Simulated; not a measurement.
# CuSn₇O₁₆ (cell charge +1, with a compensating background) (cell with a defect): what the fields show

Input

```
crystal:
  lattice:
    - [4.8271903452, -4.8271903452, 0.0]
    - [4.8271903452, 4.8271903452, 0.0]
    - [-4.8271903452, 0.0, 6.4763045089]
  atoms:
    - { symbol: Cu, position: [0.1210272128, 0.6255202785, 0.2491042121], spin: 2.0 }
    - { symbol: Sn, position: [0.3713948637, 0.8717459174, 0.7431095696] }
    - { symbol: Sn, position: [0.6249745333, 0.1253345901, 0.2502891594] }
    - { symbol: Sn, position: [0.8785658431, 0.3789156003, 0.7574550181] }
    - { symbol: Sn, position: [0.4998382731, 0.5001888614, 4.0898e-06] }
    - { symbol: Sn, position: [0.7501207245, 0.7504776634, 0.5005702549] }
    - { symbol: Sn, position: [0.0022691124, 0.0026263169, 0.0048702694] }
    - { symbol: Sn, position: [0.2476626407, 0.2480462247, 0.4956777803] }
    - { symbol: O, position: [0.8199180391, 0.6283911053, 0.2528945078] }
    - { symbol: O, position: [0.0684368515, 0.876717297, 0.7530561479] }
    - { symbol: O, position: [0.320185002, 0.1253295723, 0.250277106] }
    - { symbol: O, position: [0.5656462263, 0.3739362908, 0.7475075935] }
    - { symbol: O, position: [0.4316967189, 0.6280439281, 0.2516666708] }
    - { symbol: O, position: [0.6842959543, 0.8767123664, 0.7530538842] }
    - { symbol: O, position: [0.9297589305, 0.125327452, 0.2502762536] }
    - { symbol: O, position: [0.1815350626, 0.3739472476, 0.7475183059] }
    - { symbol: O, position: [0.0051135179, 0.3160967862, 0.0121275528] }
    - { symbol: O, position: [0.2462974546, 0.5560373031, 0.4897386149] }
    - { symbol: O, position: [0.4981232011, 0.8059720252, -0.0034344968] }
    - { symbol: O, position: [0.7518440106, 0.0596780208, 0.5040027779] }
    - { symbol: O, position: [0.0030313989, 0.6958620537, 0.0100412119] }
    - { symbol: O, position: [0.2476841442, 0.929814077, 0.4884702923] }
    - { symbol: O, position: [0.4981347415, 0.1909938354, -0.0034266853] }
    - { symbol: O, position: [0.7518401754, 0.4446939879, 0.5040047001] }
  host:
    lattice:
      - [4.8271903452, 0.0, 0.0]
      - [0.0, 4.8271903452, 0.0]
      - [0.0, 0.0, 3.2381522545]
    atoms:
      - { symbol: Sn, position: [0.5, 0.5, 0.5] }
      - { symbol: Sn, position: [0.0, 0.0, 0.0] }
      - { symbol: O, position: [0.1934234766, 0.8065765234, 0.5] }
      - { symbol: O, position: [0.8065765234, 0.1934234766, 0.5] }
      - { symbol: O, position: [0.3065765234, 0.3065765234, 0.0] }
      - { symbol: O, position: [0.6934234766, 0.6934234766, 0.0] }
total_charge: 1
basis:
  ecutwfc: 420
  xc_grid: 2
kpoints:
  mp_grid: { grid: [3, 3, 3], shift: [0.0, 0.0, 0.0] }
hamiltonian:
  xc: pbe
scf:
  occupations: { method: gaussian, width: 0.01 }
output:
  forces: true
  stress: false
  eigenvalues: true
  populations: true
  charged_corrections:
    defect_position: [0.125, 0.625, 0.25]
    epsilon: [[14.0248, 0.0, 0.0], [0.0, 14.0248, 0.0], [0.0, 0.0, 10.8937]]
  write_density: true
  write_potential: true
  elf: true
  volumetric_format: npy
magnetization:
  spin_polarized: true
relax:
  adjacent_minimum: "off"
  f_tol: 0.025
  max_steps: 45
```

Command:

```sh
dft run input.yaml --threads 4 --pin off --max-ram 10240MiB --backend cpu --events-out ev --progress --plain --runs-dir out
```

The fields are those of the run's last geometry, not of the input's.

The program warned that a starting moment wasn't kept; spin-polarised.

The calculation used DFT PBE, scalar-relativistic, plane waves, PAW.

The density is the valence pseudo-density of a PAW calculation; it isn't the true density close to the nuclei.

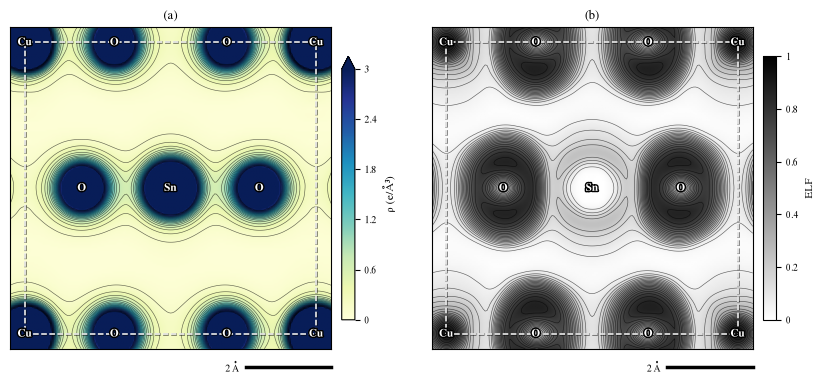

Figure 1. (a) valence pseudo-density; (b) ELF on the (001) plane of the calculation cell.

Q: What do the fields say about this system?

A:
- The plane passes through Cu, Sn and O nuclei.
- Sn–O (2.08 Å): ρ at the midpoint is about 0.63 e/Å³; the ELF peaks at about 0.85 in the valence shell of O, 0.6 Å from its nucleus, and is about 0.25 at the midpoint (no shared electron pair shows on this line).
- Cu–O (2.10 Å): the density is about 0.43 e/Å³ at the midpoint; the ELF peaks at about 0.80 in the valence shell of O, 0.6 Å from its nucleus, and is about 0.20 at the midpoint: no localised pair shows between them.
- Between the atoms the lowest density in this plane is 0.02 e/Å³.
- The ELF also peaks beside O, away from the bonds: lone-pair regions.
- The features right at Cu lie inside the PAW spheres, where the map follows smoothed inner orbitals and isn't to be read closely.

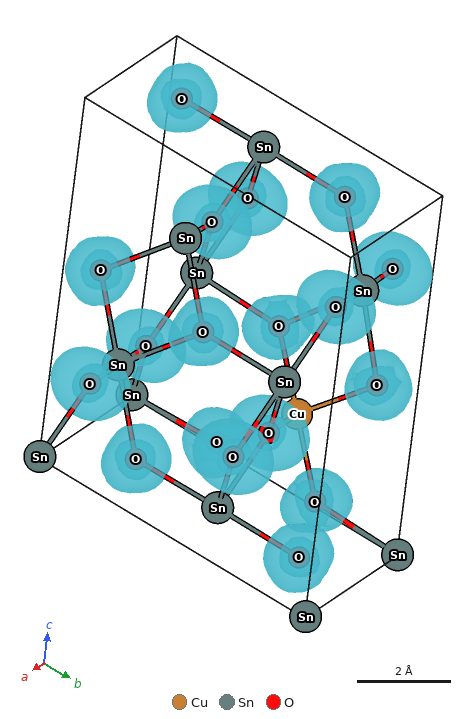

Figure 2. Isosurface of the electron localisation function at 0.75 (cyan), seen slightly off an axis. Core shells and regions of very low density are left out. Sticks mark near contacts.

Q: Describe the localisation domains.

A: The surface consists of 16 regions wrapped around O (the valence shell of each), counted in one cell of 24 atoms. Any copies at cell faces, edges or corners count once.


Cu–O (1.96 Å): the ELF peaks at about 0.80 in the valence shell of O, 0.6 Å from its nucleus, and is about 0.25 at the midpoint (no shared electron pair shows on this line). Sn–O (2.07 Å): the ELF peaks at about 0.80 in the valence shell of O, 0.6 Å from its nucleus, and is about 0.25 at the midpoint; no localised pair shows between them.

Q: Does the calculation make it a metal, or give it a gap?

A: It has no gap at the Fermi level in this calculation.

The PBE relaxation behind this (24 atoms in its input) took 7.1 min on 4 threads of Arm Neoverse V1, with a peak memory of 1.6 GiB. The machine was shared, so the time is rough. The program was a development build.
